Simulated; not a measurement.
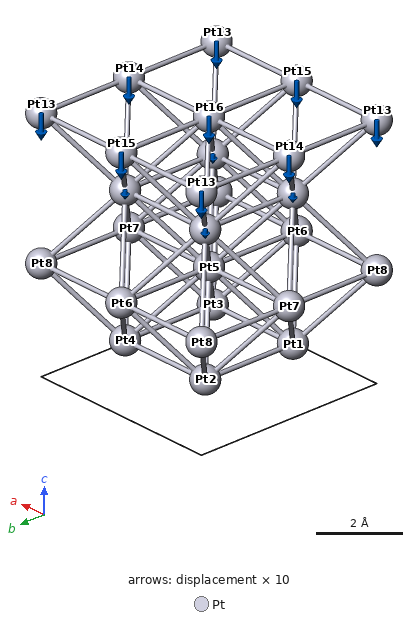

This is a constrained relaxation of a slab of composition Pt (cut from the Fm-3m phase). The starting structure is drawn; blue arrows show the displacements, 10 times their true length.

Style: ball-and-stick. Shown: the cell of the calculation, outlined in the plane, without the vacuum, from a free direction.

Case: clean slab, lower planes held. The slab is the (1 0 0) face of Pt. 8 atoms are held fixed.

All numbers below come from DFT PBE+D3(BJ), scalar-relativistic, plane waves, PAW. Settings: plane-wave cutoff 420 eV; k-point mesh 4 × 4 × 1; occupations gaussian; smearing width 0.1 eV; no spin polarisation; dipole correction; atoms relaxed in a fixed cell; force threshold 0.03 eV/Å; at most 70 steps.

Q: What did the optimiser do to the structure, and how much energy did it gain?

A: Over 2 accepted moves (3 points after the start) the energy falls by 43.5 meV per cell of the calculation. The largest force component left free by the constraints goes from 0.35 to 0.001 eV/Å. The line search rejected the trial step at point 1 of the run, counted from 0. The largest moves, 0.072 Å, are those of Pt atoms. The cell doesn't change. Among the contacts that change: Pt–Pt 2.778 → 2.745 Å.

A run of the PBE+D3(BJ) relaxation behind this (16 atoms in its input) took 44 s on 4 threads of Intel Xeon Platinum 8375C (Ice Lake), with a peak memory of 2.2 GiB. Launch command: `dft run input.yaml --threads 4 --pin off --max-ram 12288MiB --backend cpu --events-out ev --progress --plain --runs-dir out`. The host was shared with other jobs. The program was a development build.
